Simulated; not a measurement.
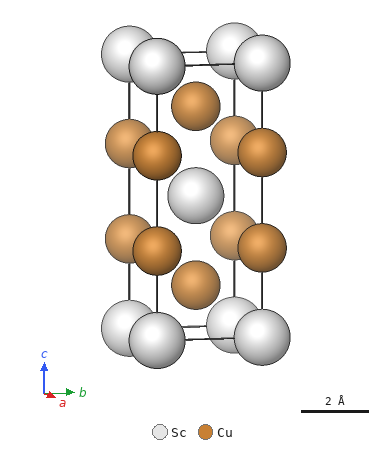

A spheres-only rendering, viewed slightly off an axis. One conventional unit cell is framed, with atoms on its boundary repeated.

The lattice constants are a = 3.276 Å, b = 3.276 Å, c = 8.326 Å, α = 90.00°, β = 90.00°, γ = 90.00°.

Question: What ratio of elements does the structure have?

Answer: ScCu2. The cell holds 2 Sc, 4 Cu, counting shared atoms by their share.

Question: Which Bravais lattice does it have?

Answer: Body-centred tetragonal.

Question: Give the space group.

Answer: I4/mmm (No. 139), with Sc on 2a and Cu on 4e.

The initial geometry was a structure listed in the Materials Project. Earlier steps of the study may have refined or changed the cell and positions. The program was used for an electronic-structure calculation on it.

Run time: a run of the PBE single point behind this (3 atoms in its input) took 2.6 s on one thread (processor not recorded). The program was a development build.
